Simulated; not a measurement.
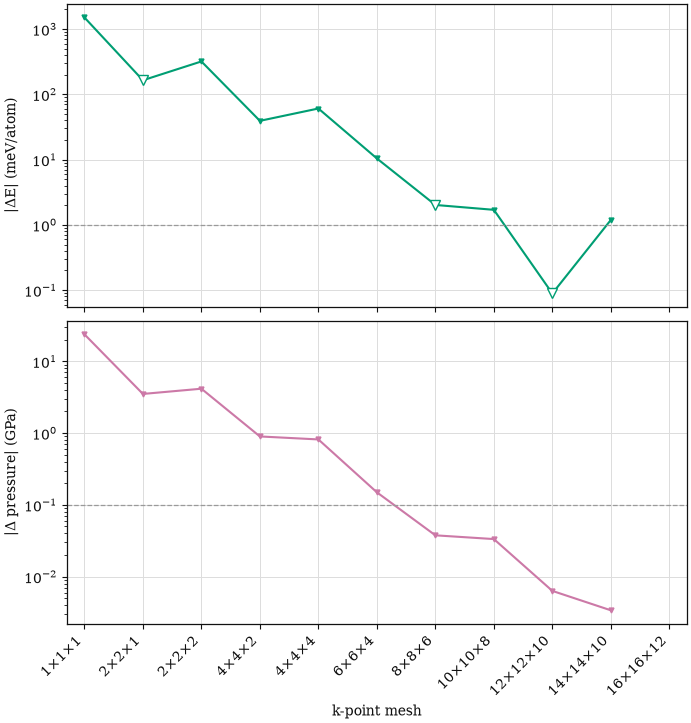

One cell, run at 11 values of the k-point mesh.
The run: InSb (Cmcm, 4 atoms in the cell), by the program, DFT PBE, scalar-relativistic, plane waves, PAW; cutoff 420 eV, Gaussian smearing of 0.1 eV.
ΔE is the free energy less its value at the densest setting, 16×16×12.
Dashed lines or grey bands mark the tolerance: 1 meV/atom and 0.1 GPa.
On logarithmic panels, open markers lie below the reference value and filled ones above.

What is enough for the free energy to 1 meV/atom?

The free energy at the last setting but one, 14×14×10, is still more than 1 meV/atom from the densest setting's value, so the scan doesn't show it converged. The closer agreement at 12×12×10 is by chance. It is off by 1500 meV/atom at 1×1×1, 10 meV/atom at 6×6×4 and 1.2 meV/atom at 14×14×10. The system is metallic at this level, and the Fermi surface makes the k-point sum converge slowly and unevenly.

How does the pressure behave (tolerance 0.1 GPa)?

The pressure is within 0.1 GPa of the densest setting's value from 8×8×6 on. It is off by 24 GPa at 1×1×1, 0.9 GPa at 4×4×2 and 0.15 GPa at 6×6×4 (always above it).

Cost: 11 timed runs behind this (PBE single point; inputs of 4 atoms) needed 0.76 s to 1.7 min of wall time each (median 7.8 s), on one thread of Arm Neoverse V2. Launch command: `dft run input.yaml --threads 1 --pin off --max-ram 2560MiB --backend cpu --events-out ev --progress --plain --runs-dir out`. The hosts were shared, and the program was a development build.
